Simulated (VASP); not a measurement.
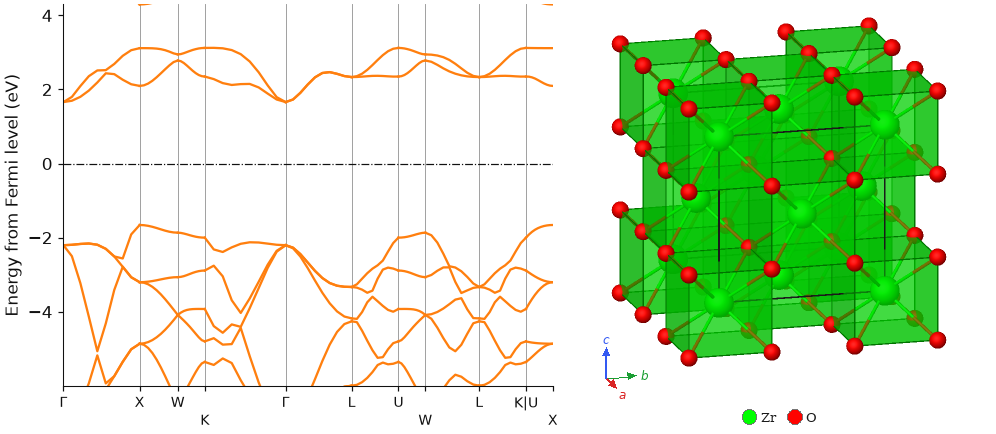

Write a caption that states what the plot shows.

Band structure of fluorite-type ZrO$_{2}$, space group Fm-3m, 3 atoms in the primitive cell (cubic a = 5.066 Å), beside the structure. Method: PBEsol, VASP PAW PBE potentials, release 64 (Zr_sv, O), no spin polarisation, no spin-orbit coupling, 8×8×8 k mesh, 520 eV cutoff, Gaussian smearing of 0.02 eV (VASP). Energies are counted from the Fermi level, put mid-gap where there is a gap.

The bands leave a gap. The gap along this path is 3.32 eV and indirect, from the valence-band top at X to the conduction-band bottom at Γ; the smallest direct gap is 3.75 eV, at X. The top valence level at X is a single band, not degenerate (spin aside). The top valence band spans 1.7 eV and the lowest conduction band 1.1 eV. The direct gaps are 5.67 eV at L, 4.65 eV at W and 4.35 eV at K.

The PAW data sets were made with another functional. LDA, GGA and most meta-GGA functionals understate gaps. The usual form of ZrO2 is monoclinic (baddeleyite). The cell was derived from a database entry in an earlier step, so it needn't be the measured one.

Cost: the PBEsol band structure behind this (3 atoms in its input) took 28 s of wall time on one MPI rank of Intel Xeon Platinum 8559C (Emerald Rapids). Launch command: `mpirun -np 1 vasp_std > vasp.out`. The host was shared with other jobs.
